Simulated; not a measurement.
## Energy of Y along a strain of the cell

System: Y (I4/mmm, 1 atom in the cell).
Method: DFT LDA, scalar-relativistic, plane waves, PAW, no spin polarisation.

The 5 runs differ only in the geometry, by a strain of the cell at fixed fractional positions. Against run 3, the strain is εxx = η and εyy = η. The structure derives from an entry of the Crystallography Open Database.

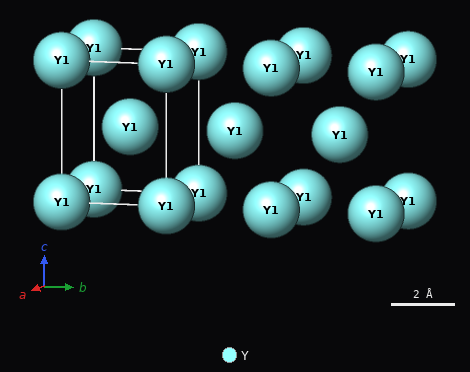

Figure 1. The structure of run 3 (spheres-only view of the cell 2 times as large as that of the calculation, set on its symmetry axes, repeated 1 × 3 × 1, seen slightly off an axis; atoms are numbered from 1 in the order of the input).

### Input of run 3
```yaml
crystal:
  lattice:
    - [0.0, 2.485, 2.2862]
    - [2.485, 0.0, 2.2862]
    - [2.485, 2.485, 0.0]
  atoms:
    - { symbol: "Y", position: [0.0, 0.0, 0.0] }
basis:
  ecutwfc: 420
kpoints:
  mp_grid: { grid: [16, 16, 16] }
hamiltonian:
  xc: lda
scf:
  occupations: { method: gaussian, width: 0.15 }
output:
  forces: true
  stress: true
  eigenvalues: true
```

Run 2 differs from it as follows:
```diff
-    - [0.0, 2.485, 2.2862]
-    - [2.485, 0.0, 2.2862]
-    - [2.485, 2.485, 0.0]
+    - [0.0, 2.3856, 2.2862]
+    - [2.3856, 0.0, 2.2862]
+    - [2.3856, 2.3856, 0.0]
```

### Results, with one run withheld

```csv
run,strain parameter η (%),"free energy per atom, from the lowest run given (meV)",pressure (GPa)
1,−8.0000,178.58,13.25
2,−4.0000,?,?
3,0.0000,0.00,2.06
4,4.0000,10.99,−1.51
5,8.0000,70.07,−4.12
```

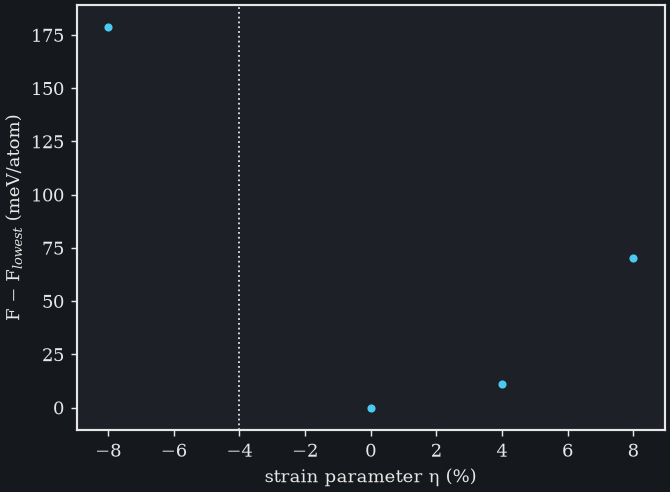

Figure 2. Free energy per atom of the runs given; the dotted line marks run 2.

Estimate the energy of run 2 from the others.

A quadratic polynomial in the coordinate, fitted to the 4 runs given, misses them by at most 4.09 meV per atom. With x = η − 1.0000, it reads F = −1.681 − 2.8487 x + 1.9026 x² (meV per atom). At run 2 it gives 60.13 meV per atom, and the run itself gives 50.66. The fit has its minimum at η = 1.7486 %.

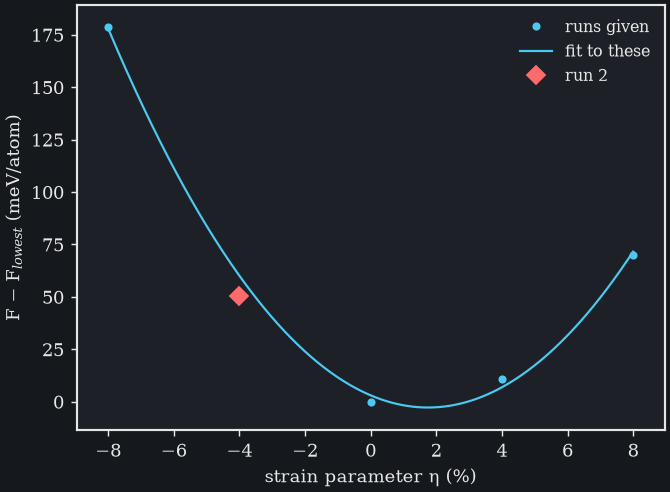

Figure 3. The fit and the withheld run.

### Output, shortened to warnings, some set-up lines, iterations and results (run 2)
```
Basis set: ecut = 420 eV, 531 PW (Γ)
Symmetry: 16 space group operations
k-points: 349 of 4096
Initial density: superposition of atomic densities (neutral atoms: chi_scale 0, normalization atom), corrected by the library's trained network
[...]
SCF iter   1: F=—  HF=-3745.485944 eV  |F-HF|=—  |Δ(HF+E_count)|=         —  Δρ=5.57e-3  dr2=2.54e-3  ethr=1.77e-3  ⟨swp⟩=5.0  Hψ=19644  notcnv=0
SCF iter   2: F=—  HF=-3745.485682 eV  |F-HF|=—  |Δ(HF+E_count)|=   2.61e-4  Δρ=3.04e-3  dr2=8.89e-4  ethr=2.31e-5  ⟨swp⟩=1.5  Hψ=6540  notcnv=0
SCF iter   3: F=—  HF=-3745.485594 eV  |F-HF|=—  |Δ(HF+E_count)|=   8.80e-5  Δρ=4.14e-4  dr2=3.65e-5  ethr=8.09e-6  ⟨swp⟩=3.0  Hψ=5381  notcnv=0
SCF iter   4: F=—  HF=-3745.485580 eV  |F-HF|=—  |Δ(HF+E_count)|=   1.40e-5  Δρ=6.80e-5  dr2=8.22e-7  ethr=3.31e-7  ⟨swp⟩=2.2  Hψ=5408  notcnv=0
SCF iter   5: F=-3745.485580 eV  HF=-3745.485580 eV  |F-HF|=2.76e-8  |Δ(HF+E_count)|=   2.25e-7  Δρ=1.32e-5  dr2=4.08e-8  ethr=7.48e-9  ⟨swp⟩=1.0  Hψ=3440  notcnv=0
SCF iter   6: F=-3745.485580 eV  HF=-3745.485580 eV  |F-HF|=1.25e-10  |Δ(HF+E_count)|=   1.35e-8  Δρ=1.19e-6  dr2=2.62e-10  ethr=3.71e-10  ⟨swp⟩=2.5  Hψ=12705  notcnv=0
SCF 1 converged in 6 iterations: F = -3745.485580 eV  dr2 = 2.62e-10
SCF converged after 6 iterations
Free energy (F): -3745.485580 eV
Harris-Foulkes:  -3745.485580 eV  (|F-HF|=1.25e-10)
Internal energy: -3745.472004 eV  (E = F + TS)
E sigma→0 (E₀):  -3745.478792 eV
Entropy (-TS):   -0.013577 eV (-13.577 meV/atom)
Fermi energy:    11.990219 eV
--- Per-component energies (eV) ---
  E_band       = -88.136780
  E_kinetic    = 309.528903
  E_local      = -531.674610  (includes V_loc(G=0)·N_el)
  E_nonlocal   = 54.989950
  E_hartree    = 168.174595
  E_xc         = -173.033198
  E_vxc        = -200.285756  (∫ρ·V_xc dr)
  E_paw        = -2724.689261  (= ΣΔE_a)
  E_vpaw       = -57.044146  (= ΣTr[D̂ρ^β])
  E_aug_tail   = 0.000002  (compensation charges beyond the density's cutoff)
  E_ewald      = -849.097970
  E_core_change = 0.329586  (= ΣΔE_core)
  E_smearing   = -0.013577  (= −TS)
  E_closure    = 0.000000  (closes the sum)
  Σ components = -3745.485580   (vs F -3745.485580, Δ=0.00e0)
--- Forces (eV/Å), atoms counted from 1 ---
  atom   1  Y     -0.00000000     0.00000000    -0.00000000
  max |Σ_I F_I| component: 9.86e-32 eV/Å
--- Stress (GPa, compression-positive) ---
        6.397931       0.000000       0.000000
        0.000000       6.397931       0.000000
        0.000000      -0.000000       7.819533
  P = ⅓ Tr σ = 6.8718 GPa (68.718 kbar)
```

Time and hardware: 5 timed runs behind this (LDA single point) took 3.5 to 8.9 s of wall time each (median 7.9 s), on one thread (processor not recorded). The program was a development build.
